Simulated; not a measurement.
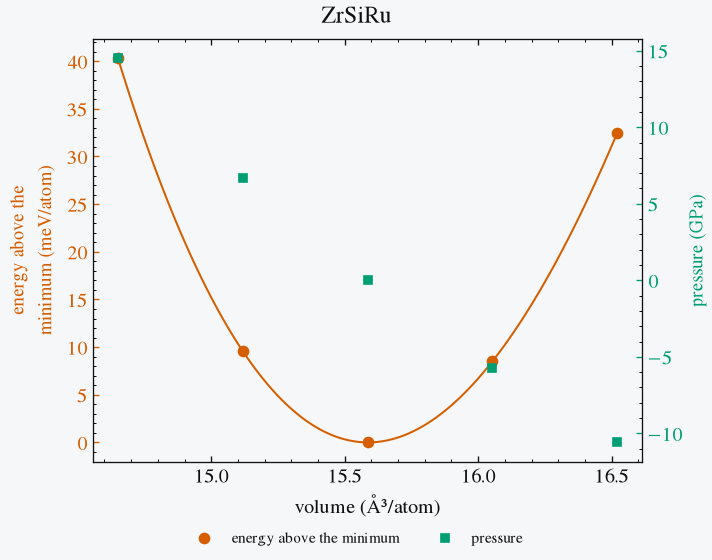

Plotted: energy above the minimum and pressure against volume for ZrSiRu, space group P-62m (No. 189).

Starting cell:
```cif
data_structure
_symmetry_space_group_name_H-M 'P 1'
_symmetry_Int_Tables_number 1
_cell_length_a 6.6348
_cell_length_b 6.6348
_cell_length_c 3.6794
_cell_angle_alpha 90.000
_cell_angle_beta 90.000
_cell_angle_gamma 120.000
_cell_volume 140.27
loop_
_atom_site_label
_atom_site_type_symbol
_atom_site_fract_x
_atom_site_fract_y
_atom_site_fract_z
_atom_site_occupancy
Zr1 Zr 0.58546 0.00000 0.50000 1
Zr2 Zr 0.41454 0.41454 0.50000 1
Zr3 Zr 0.00000 0.58546 0.50000 1
Si1 Si 0.00000 0.00000 0.50000 1
Si2 Si 0.33333 0.66667 0.00000 1
Si3 Si 0.66667 0.33333 0.00000 1
Ru1 Ru 0.24434 0.00000 0.00000 1
Ru2 Ru 0.75566 0.75566 0.00000 1
Ru3 Ru 0.00000 0.24434 0.00000 1
```

How it was computed, with an electronic-structure code: third-order Birch-Murnaghan fit to density functional energies at scaled volumes of the given relaxed cell, shape and atoms relaxed at each volume (as far as symmetry leaves them free); energies count from the fitted minimum; plane waves with PAW datasets, Γ-centred k mesh. Level: PBEsol, no spin polarisation.

- wave cutoff: 420 eV
- k mesh: 6×6×10
- occupations: Gaussian
- smearing width: 0.1 eV

Give the fitted equation-of-state parameters.

Answer. A third-order Birch–Murnaghan fit gives V0 = 15.59 Å³/atom, B0 = 206 GPa and B′ = 4.2.

Read off the course of the pressure.

Answer. It falls from 14.53 GPa at volume 14.650 Å³/atom to −10.59 GPa at 16.521 Å³/atom, and changes sign near 15.59 Å³/atom.

The computed values:

| volume (Å³/atom) | energy above the minimum (meV/atom) | pressure (GPa) |
| --- | --- | --- |
| 14.650 | 40.3 | 14.53 |
| 15.118 | 9.6 | 6.70 |
| 15.586 | 0.0 | 0.01 |
| 16.053 | 8.5 | −5.71 |
| 16.521 | 32.5 | −10.59 |

Wall times with 9 atoms in the input, where recorded: PBEsol fixed-volume relaxation (4 runs), 2.7 to 3 min each; PBEsol cell relaxation, 3.7 min. They ran on 2 threads of AMD EPYC 7571. Launch command: `dft run input.yaml --threads 2 --pin off --max-ram 5120MiB --backend cpu --events-out ev --progress --plain --runs-dir out`. This isn't a like-for-like benchmark. The hosts were shared, and the program was a development build.
